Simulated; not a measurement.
System: Ge (space group Imma).

Calculation: plane-wave DFT, no spin polarisation; energies at scaled volumes of the given cell, shape and fractions fixed, counted from the fit's minimum, third-order Birch-Murnaghan fit. All runs: no spin polarisation.

```tsv
setting	value
occupations	Fermi–Dirac
smearing width	0.05 eV
potentials	built-in PAW
```

Settings that differ: r2SCAN: density cutoff 2000 eV, wave cutoff 500 eV, k mesh 11×11×11; PBEsol: density cutoff 1680 eV, wave cutoff 420 eV, k mesh 11×11×11; HSE06: density cutoff 1680 eV, wave cutoff 420 eV, k mesh 6×6×6; LDA: density cutoff 1680 eV, wave cutoff 420 eV, k mesh 11×11×11.

Predict the energy against volume, with one curve for each functional. The cases: r2SCAN; PBEsol; HSE06; LDA.

The fitted equilibrium volumes, smallest first, are LDA 17.944, PBEsol 18.379, r2SCAN 18.679, HSE06 18.806 Å³/atom. The fitted bulk moduli, smallest first, are HSE06 76.1, r2SCAN 77.8, PBEsol 79.4, LDA 83.4 GPa.

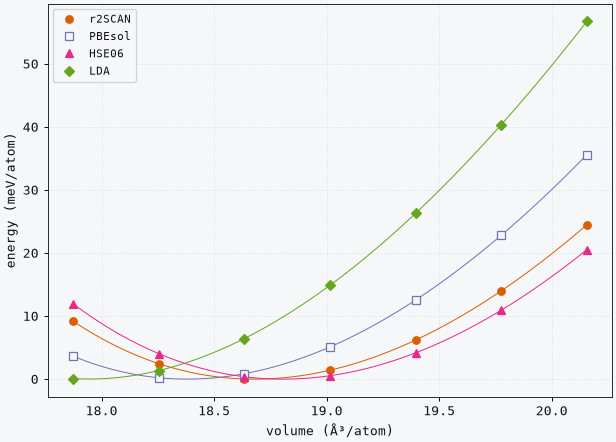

Limits of the calculation: coarse k mesh (HSE06); the fit and the printed pressures may not fully agree, or the minimum may lie near the end of the range (LDA); the atomic fractions, and in a volume scan the shape, are frozen while scaling, which makes layered, chain and framework solids too stiff.

Cost: 32 timed runs behind this (inputs of 2 atoms) took 1.1 s to 2.2 min of wall time each (median 2.6 s), on 2 threads of AMD EPYC 7R13 (Zen 3) or AMD EPYC 9R45 (Zen 5), plus one NVIDIA H100 GPU for 7 of the runs. Of these: PBEsol single point (7 runs), 1.1 to 1.6 s each on 2 threads; HSE06 equation of state, 2.2 min on 2 threads. This isn't a like-for-like benchmark. The hosts were shared, and the program was a development build.
